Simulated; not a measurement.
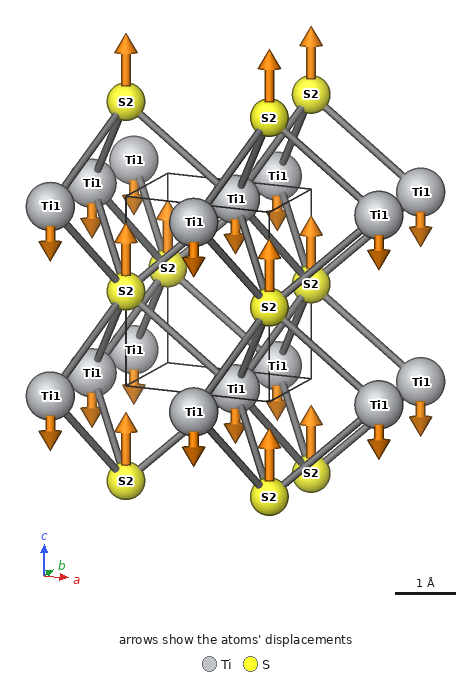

One vibrational mode of a crystal of TiS at the zone centre. Displacements are drawn as orange arrows; their common scale and sign are arbitrary. Style: ball-and-stick. Shown: the cell of the calculation, slightly off an axis.

All numbers below come from an electronic-structure code, DFT PBE, scalar-relativistic, plane waves, PAW. Set-up: plane-wave cutoff 420 eV; k-point mesh 18 × 18 × 20; occupations fermi dirac; smearing width 0.15 eV; no spin polarisation.

The frequencies depend somewhat on the k-mesh and the smearing.

> Describe the mode and give its frequency.

This is the A₂″ mode at 323 cm⁻¹, the lowest optical level, infrared-active by symmetry. The S sublattice moves against the Ti sublattice, along c; the kinetic energy is shared as S 60 %, Ti 40 %. In this calculation the crystal has no gap, so free carriers would screen its infrared response.

Cost: the PBE phonon run behind this took 2.9 min (wall time) on one thread of Intel Xeon at 2.7 GHz, with a peak memory of 1.5 GiB. The host was shared with other jobs. The program was a development build.
